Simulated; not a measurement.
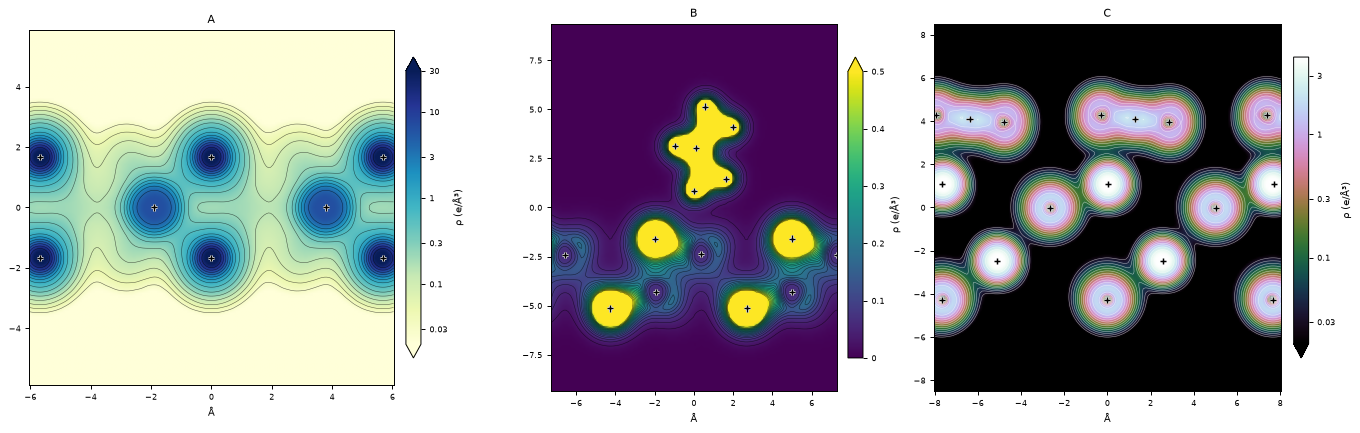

The valence pseudo-density of 3 systems, each on a plane through atoms (crosses mark nuclei in the plane).

Method: DFT PBE+D3(BJ), scalar-relativistic, plane waves, PAW.

System 1: Al8As8H8C3 (slab), the (110) plane of the calculation cell, a cut from vacuum to vacuum. 

```yaml
crystal:
  lattice:
    - [8.01039, 0.00000, 0.00000]
    - [-4.00519, 6.93720, 0.00000]
    - [0.00000, 0.00000, 26.40108]
  atoms:
    - { symbol: As, position: [0.50000, 0.00000, 0.30302] }
    - { symbol: As, position: [0.50000, 0.50000, 0.30302] }
    - { symbol: As, position: [0.00000, 0.00000, 0.30302] }
    - { symbol: As, position: [0.00000, 0.50000, 0.30302] }
    - { symbol: Al, position: [0.16667, 0.83333, 0.33398] }
    - { symbol: Al, position: [0.16667, 0.33333, 0.33398] }
    - { symbol: Al, position: [0.66667, 0.83333, 0.33398] }
    - { symbol: Al, position: [0.66667, 0.33333, 0.33398] }
    - { symbol: As, position: [0.66644, 0.83424, 0.43775] }
    - { symbol: As, position: [0.66562, 0.33393, 0.43796] }
    - { symbol: As, position: [0.16492, 0.83459, 0.43756] }
    - { symbol: As, position: [0.16459, 0.33166, 0.43741] }
    - { symbol: Al, position: [0.33179, 0.66669, 0.40853] }
    - { symbol: Al, position: [0.33312, 0.16747, 0.40639] }
    - { symbol: Al, position: [0.83174, 0.66671, 0.40657] }
    - { symbol: Al, position: [0.83149, 0.16714, 0.40669] }
    - { symbol: C, position: [0.30637, 0.60772, 0.56072] }
    - { symbol: C, position: [0.34135, 0.71005, 0.61171] }
    - { symbol: C, position: [0.32997, 0.58313, 0.65632] }
    - { symbol: H, position: [0.31506, 0.70195, 0.52931] }
    - { symbol: H, position: [0.41337, 0.56258, 0.55341] }
    - { symbol: H, position: [0.16281, 0.47757, 0.55918] }
    - { symbol: H, position: [0.23528, 0.75780, 0.61701] }
    - { symbol: H, position: [0.48364, 0.84223, 0.61140] }
    - { symbol: H, position: [0.35574, 0.65950, 0.69260] }
    - { symbol: H, position: [0.18724, 0.45226, 0.65837] }
    - { symbol: H, position: [0.43759, 0.53683, 0.65263] }
```

System 2: K4CS2Cl4 (slab), the (110) plane of the calculation cell, a cut from vacuum to vacuum. Relaxed with some atoms held in place (force components of up to 0.9 eV/Å remain on those).

```yaml
crystal:
  lattice:
    - [8.85785, 0.00000, 0.00000]
    - [-4.42892, 7.67112, 0.00000]
    - [0.00000, 0.00000, 26.64710]
  atoms:
    - { symbol: Cl, position: [0.16667, 0.33333, 0.30022] }
    - { symbol: Cl, position: [0.16667, 0.83333, 0.30022] }
    - { symbol: Cl, position: [0.66667, 0.33333, 0.30022] }
    - { symbol: Cl, position: [0.66667, 0.83333, 0.30022] }
    - { symbol: K, position: [0.33333, 0.16667, 0.36807] }
    - { symbol: K, position: [0.33333, 0.66667, 0.36807] }
    - { symbol: K, position: [0.83333, 0.16667, 0.36807] }
    - { symbol: K, position: [0.83333, 0.66667, 0.36807] }
    - { symbol: Cl, position: [0.49402, 0.50598, 0.46038] }
    - { symbol: Cl, position: [0.50508, 0.99492, 0.45308] }
    - { symbol: Cl, position: [0.00508, 0.49492, 0.45308] }
    - { symbol: Cl, position: [0.99402, 0.00598, 0.46038] }
    - { symbol: K, position: [0.66839, 0.33161, 0.50182] }
    - { symbol: K, position: [0.66215, 0.83785, 0.51619] }
    - { symbol: K, position: [0.16215, 0.33785, 0.51619] }
    - { symbol: K, position: [0.16839, 0.83161, 0.50182] }
    - { symbol: S, position: [0.64853, 0.35147, 0.62243] }
    - { symbol: C, position: [0.75069, 0.24931, 0.61523] }
    - { symbol: S, position: [0.85364, 0.14636, 0.60993] }
    - { symbol: S, position: [0.14853, 0.85147, 0.62243] }
    - { symbol: C, position: [0.25069, 0.74931, 0.61523] }
    - { symbol: S, position: [0.35364, 0.64636, 0.60993] }
```

System 3: MoSe2 (slab), the (110) plane of the calculation cell, a cut from vacuum to vacuum. Computed without spin polarisation.

```xyz
12
Lattice="6.5654 0.0000 0.0000 -3.2827 5.6858 0.0000 0.0000 0.0000 19.3416" Properties=species:S:1:pos:R:3 pbc="T T T"
Se    3.2827    1.8952    8.0001
Se    1.6414    4.7381    8.0001
Se    0.0000    1.8952    8.0001
Se   -1.6413    4.7381    8.0001
Mo    1.6413    2.8429    9.6751
Mo    3.2827    0.0000    9.6751
Mo   -1.6413    2.8429    9.6751
Mo    0.0000    0.0000    9.6751
Se    3.2827    1.8952   11.3500
Se    1.6414    4.7381   11.3500
Se    0.0000    1.8952   11.3500
Se   -1.6413    4.7381   11.3500
```

> Match each panel to its system.

Panel A is system 3, MoSe2: the plane holds Se and Mo. Mo–Se (2.53 Å): ρ is about 0.53 e/Å³ halfway. Panel B is system 1, Al8As8H8C3: the plane holds As, Al, C and H. C–H (1.10 Å): ρ at the midpoint is about 1.9 e/Å³. Panel C is system 2, K4CS2Cl4: the plane holds Cl, K, S and C. C–S (1.58 Å): the density is about 1.7 e/Å³ at the midpoint.

Time and hardware: 3 timed runs behind this (PBE+D3(BJ) relaxation; inputs of 12 to 27 atoms) took 35 s to 4.6 min of wall time each, on 4 threads of various Arm Neoverse and Intel Xeon processors. Launch command of the longest: `dft run input.yaml --threads 4 --pin off --max-ram 12288MiB --backend cpu --events-out ev --progress --plain --runs-dir out`. The hosts were shared, and the program was a development build.
